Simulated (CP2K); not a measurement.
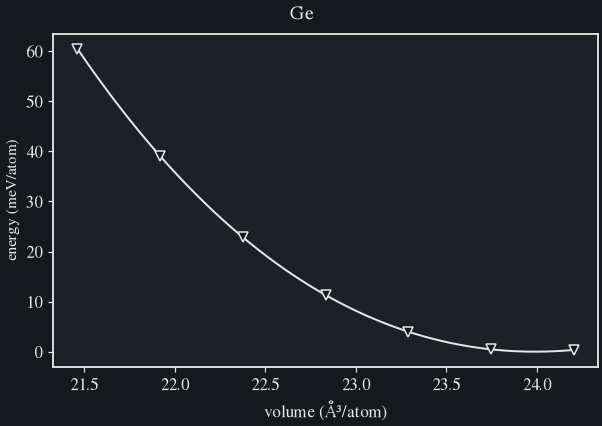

The picture above shows the energy against volume for Ge, space group P6_3/mmc (No. 194).

Structure:
```
CELL_PARAMETERS angstrom
3.99759 0.00000 0.00000
-1.99879 3.46201 0.00000
0.00000 0.00000 6.59938
ATOMIC_POSITIONS crystal
Ge 0.33333 0.66667 0.93710
Ge 0.66667 0.33333 0.43710
Ge 0.33333 0.66667 0.56290
Ge 0.66667 0.33333 0.06290
```

Method: DFT in Gaussian orbitals with a plane-wave density, no spin polarisation; energies at scaled volumes of the given cell, shape and fractions fixed, counted from the fit's minimum, third-order Birch-Murnaghan fit (CP2K 2026.2). Level: PBE.

k mesh 8×8×4; occupations Fermi–Dirac; smearing width 0.05 eV; potentials GTH PBE with UZH TZVP basis; density cutoff 6123 eV; program settings ngrids 5, basis sets Ge TZVP-MOLOPT-PBE-GTH-q4, cutoff ry 450 Ry, rel cutoff ry 60 Ry.

From this curve and the settings, what does the calculation give for the pressure at the same points?

The pressure falls from 8.53 GPa at volume 21.46 Å³/atom to −0.54 GPa at 24.20 Å³/atom, and changes sign near 23.99 Å³/atom.

```json
{"volume (Å³/atom)": "21.46", "pressure (GPa)": "8.53"}
{"volume (Å³/atom)": "21.92", "pressure (GPa)": "6.57"}
{"volume (Å³/atom)": "22.38", "pressure (GPa)": "4.82"}
{"volume (Å³/atom)": "22.83", "pressure (GPa)": "3.29"}
{"volume (Å³/atom)": "23.29", "pressure (GPa)": "1.89"}
{"volume (Å³/atom)": "23.75", "pressure (GPa)": "0.61"}
{"volume (Å³/atom)": "24.20", "pressure (GPa)": "-0.54"}
```

Caveats: the atomic fractions, and in a volume scan the shape, are frozen while scaling, which makes layered, chain and framework solids too stiff.

Timing: the PBE equation of state behind this (4 atoms in its input) took 1.9 min (wall time) on one thread of Arm Neoverse V1. The host was shared with other jobs.
